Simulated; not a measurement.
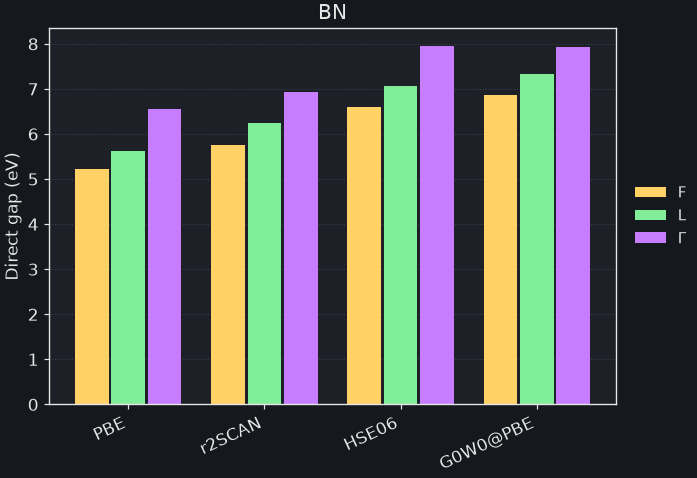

Direct gap at each named k point, by several methods on one cell of BN, space group R3m (No. 160), 2 atoms in the primitive cell; a = 2.570 Å, c = 10.030 Å (hexagonal axes). All runs are without spin-orbit coupling and carry no moments. The names follow the standardised cell of this lattice; in reduced coordinates of the cell that was run, F is (−0.5, 0, −0.5) and L is (0, 0, −0.5). The cell is at −14 GPa in PBE. The smallest gap is indirect or lies off these points.

Does G0W0@PBE open these direct gaps by one amount over PBE?

Answer. The shifts are +1.64 eV at F, +1.69 eV at L and +1.38 eV at Γ: a spread of 0.31 eV on a mean of 1.57 eV, so one shift describes them only roughly.

How do the methods rank at F?

Answer. From low to high: PBE 5.23, r2SCAN 5.76, HSE06 6.60, G0W0@PBE 6.87 eV.

| method | program | F (eV) | L (eV) | Γ (eV) |
| --- | --- | --- | --- | --- |
| PBE | unnamed code | 5.23 | 5.63 | 6.55 |
| r2SCAN | unnamed code | 5.76 | 6.24 | 6.94 |
| HSE06 | unnamed code | 6.60 | 7.07 | 7.95 |
| G0W0@PBE | unnamed code | 6.87 | 7.32 | 7.93 |

Settings. PBE: built-in PAW set, 12×12×12 k mesh, 420 eV cutoff, Fermi-Dirac smearing of 0.02 eV. r2SCAN: built-in PAW set, 12×12×12 k mesh, 500 eV cutoff, fixed occupations. HSE06: built-in PAW set, 8×8×8 k mesh, 420 eV cutoff, fixed occupations. G0W0@PBE: PBE, built-in PAW set, 6×6×6 k mesh, 420 eV cutoff, fixed occupations, G0W0 with empty bands 79, screening cutoff 150 eV and frequency treatment contour deformation.

The usual form of BN is layered hexagonal. LDA, GGA and most meta-GGA functionals understate gaps. r2SCAN: the potentials were made for another functional. HSE06: the PAW data sets were made with another functional. G0W0@PBE: the k mesh is coarse, so the values aren't converged. Over all k points computed the smallest gap is 4.05 eV in PBE, 4.56 eV in r2SCAN, 5.31 eV in HSE06 and 5.61 eV in G0W0@PBE, from the valence top at a point off the named ones to the conduction bottom at F. The GW values are at finite bands, cutoffs and mesh, short of the basis limit.

Cost: 4 timed runs behind this (inputs of 2 atoms) took 0.44 to 14 s of wall time each, on 4 threads of AMD EPYC 9R45 (Zen 5). For example: PBE single point, 0.44 s; r2SCAN single point, 0.88 s; HSE06 single point, 14 s. Launch command: `dft run input.yaml --threads 4 --pin off --max-ram 4608MiB --backend cpu --events-out ev --progress --plain --runs-dir out`. The times give a sense of scale, and aren't a controlled comparison. The hosts were shared, so the times are rough. The program was a development build.
